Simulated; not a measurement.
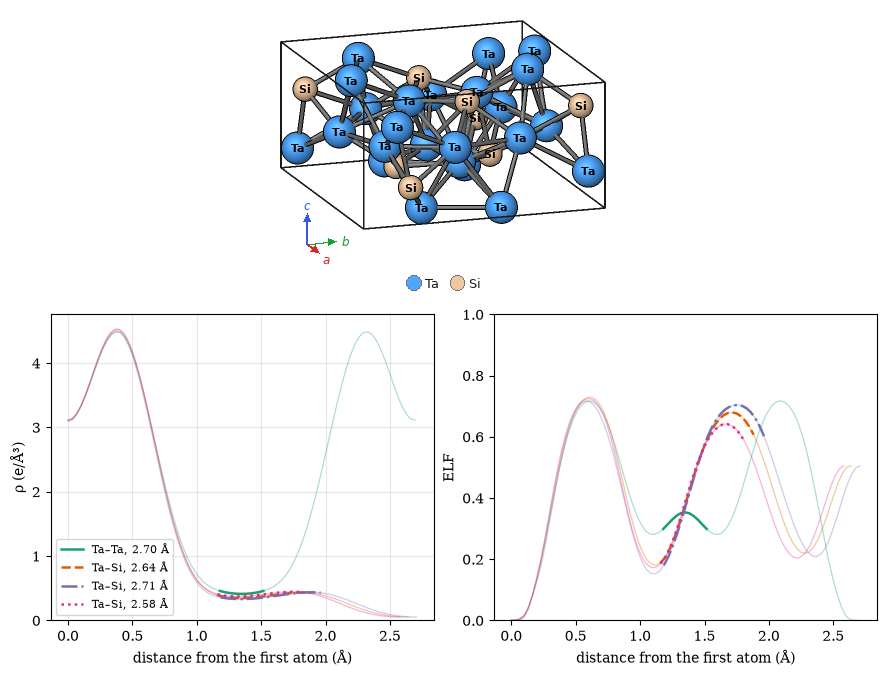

The picture shows: Ta₃Si. Valence electron density and electron localisation function along straight lines between neighbouring atoms. Thin, pale parts lie inside the atomic spheres. The structure is drawn too.

Space group P4₂/n; a structure from a database of computed crystals, not necessarily the ambient phase; started from the database_86 prototype, which need not be the ambient phase.

All numbers below come from DFT PBE, scalar-relativistic, plane waves, PAW.

Core electrons are frozen (PAW), and the valence fields are smoothed inside the atomic spheres.

Question: Compare the contacts.

Answer: Ta–Ta (2.70 Å): ρ is about 0.41 e/Å³ halfway; the ELF is about 0.35 at the midpoint.
Ta–Si (2.64 Å): ρ is about 0.35 e/Å³ halfway; the ELF peaks at about 0.70 in the valence shell of Si, 0.9 Å from its nucleus, and is about 0.35 at the midpoint.
Ta–Si (2.71 Å): the density is about 0.33 e/Å³ at the midpoint; the ELF peaks at about 0.70 in the valence shell of Si, 0.9 Å from its nucleus, and is about 0.35 at the midpoint.
Ta–Si (2.58 Å): ρ at the midpoint is about 0.37 e/Å³; the ELF peaks at about 0.65 in the valence shell of Si, 0.9 Å from its nucleus, and is about 0.30 at the midpoint.

The PBE cell relaxation behind this (32 atoms in its input) took 5.4 min (wall time) on 4 threads of Intel Xeon 6975P-C (Granite Rapids), with a peak memory of 3.9 GiB. Command: `dft run input.yaml --threads 4 --pin off --max-ram 10240MiB --backend cpu --events-out ev --progress --plain --runs-dir out`. The host was shared, so the time is rough. The program was a development build.
